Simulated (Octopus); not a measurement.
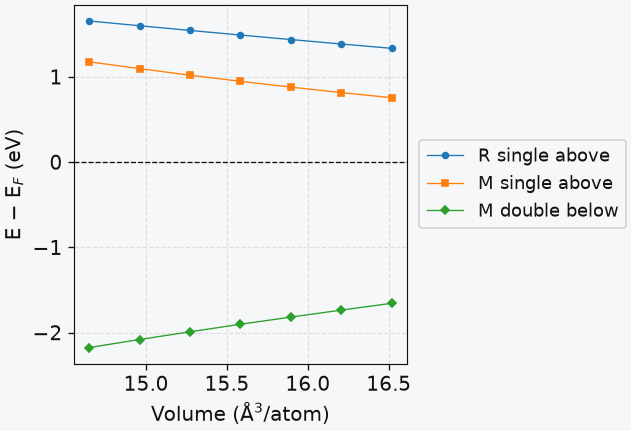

Levels at named k points against volume, from the Fermi level of each run. Each is named by its point, its degeneracy (spin aside) and its side of the Fermi level at the middle volume, where it is the nearest level on that side.

System: CsCl-type AuZn, space group Pm-3m, 2 atoms in the cell. The cell is scaled at fixed shape and fractional positions; at the middle volume, cubic a = 3.147 Å. Level of theory: PBEsol, pseudodojo_pbesol (PseudoDojo 0.4, PBEsol), no spin polarisation, no spin-orbit coupling, 8×8×8 k mesh, Fermi-Dirac smearing of 0.05 eV; code Octopus 16.4.

How does each level move against the Fermi level from 14.65 Å³/atom to 16.52 Å³/atom?

Answer. R single above goes from +1.66 to +1.33 eV, M single above goes from +1.18 to +0.76 eV and M double below goes from −2.17 to −1.66 eV.

Does any of these levels cross the Fermi level?

Answer. No: each stays on its side over the whole range; the nearest approach is 0.76 eV.

```csv
volume,R single above (eV),M single above (eV),M double below (eV)
14.65 Å³/atom,1.66,1.18,−2.17
14.96 Å³/atom,1.60,1.10,−2.08
15.27 Å³/atom,1.54,1.02,−1.99
15.58 Å³/atom,1.49,0.95,−1.90
15.89 Å³/atom,1.44,0.88,−1.82
16.21 Å³/atom,1.39,0.81,−1.74
16.52 Å³/atom,1.33,0.76,−1.66
```

Spin-orbit coupling is left out, which matters for Au. The k mesh is thin for a metal, so its Fermi level is uncertain. The Fermi level is that of this mesh and smearing.

Wall times with 2 atoms in the input: PBEsol single point, 3.9 min on one thread of Intel Xeon 6975P-C (Granite Rapids); PBEsol equation of state (6 runs), 5.6 to 6.3 min each on one thread of Arm Neoverse V1. Launch command: `OMP_NUM_THREADS=1 octopus > out.log`. This isn't a like-for-like benchmark. The hosts were shared, so the times are rough.
